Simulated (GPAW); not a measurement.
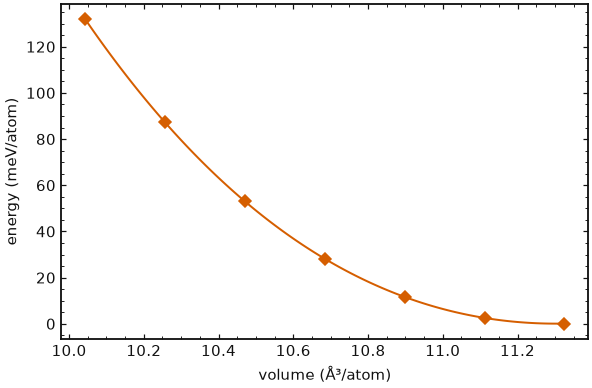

Figure. Energy against volume for IrO₂, space group P4_2/mnm (No. 136).

A third-order Birch–Murnaghan fit gives V0 = 11.30 Å³/atom, B0 = 237 GPa and B′ = 5.0. The energy falls from 132 meV/atom at volume 10.04 Å³/atom to 0 meV/atom at 11.33 Å³/atom.

How it was computed, with GPAW 26.7.0: PAW DFT in plane waves, on a grid or in atomic orbitals, no spin polarisation; energies at scaled volumes of the given cell, shape and fractions fixed, counted from the fit's minimum, third-order Birch-Murnaghan fit. Level: vdW-DF.

k mesh 4×4×5; occupations Fermi–Dirac; smearing width 0.05 eV; potentials GPAW PAW data sets (gpaw data 1.2.1); wave cutoff 800 eV; program settings basis pw.

Cell as given: a = 4.505 Å, b = 4.505 Å, c = 3.159 Å, α = 90.00°, β = 90.00°, γ = 90.00°; 6 atoms.

Caveats: coarse k mesh; the fit and the printed pressures don't fully agree, or the minimum lies near the end of the range; shape and atomic fractions are frozen while scaling, which makes layered, chain and framework solids too stiff.

The vdW-DF equation of state behind this (6 atoms in its input) took 7.2 min of wall time on one thread of Arm Neoverse V2. The host was shared with other jobs.
